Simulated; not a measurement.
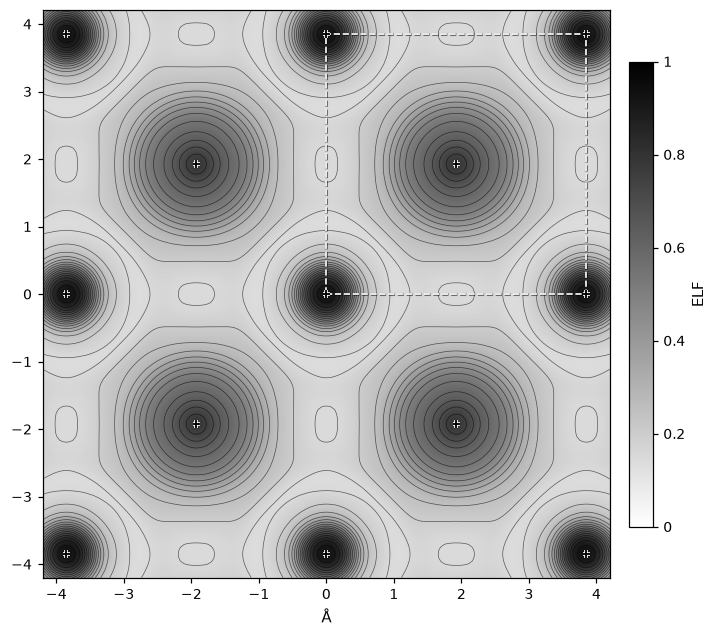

The electron localisation function on a plane through atoms (crosses mark nuclei in the plane).

All numbers below come from an electronic-structure code, DFT PBEsol, scalar-relativistic, plane waves, PAW.

Candidates:
A. LiPb, a = 3.51 Å, b = 3.51 Å, c = 3.51 Å, α = 90.08°, β = 90.08°, γ = 89.92°. Space group Pm-3m; computed without spin polarisation.
B. NbH2, a = 3.19 Å, b = 3.19 Å, c = 4.45 Å, α = 90.00°, β = 90.00°, γ = 90.00°. Space group I4/mmm; changed on purpose from its base cell (strain along c alone, the other axes held, atoms relaxed: -1.5 %); computed pressure about 3 GPa in this cell.
C. CuAu3, a = 3.85 Å, b = 3.85 Å, c = 3.85 Å, α = 90.00°, β = 90.00°, γ = 90.00°. Space group Pm-3m; changed on purpose from its base cell (volume × 0.91); computed pressure about 21 GPa in this cell; computed without spin polarisation.

Which candidate gave the map?

Answer. Candidate C: CuAu3 on the (100) plane of the conventional cell, which holds Cu and Au. Cu–Au (2.72 Å): the ELF is about 0.25 at the midpoint (no localised pair shows between them).

Wall-clock times: PBEsol single point (2 runs, 4 to 6 atoms), 9.1 to 9.4 s each; PBEsol cell relaxation (2 atoms), 29 s. They ran on one thread of Arm Neoverse V1 or Arm Neoverse V2. This isn't a like-for-like benchmark. The hosts were shared, and the program was a development build.
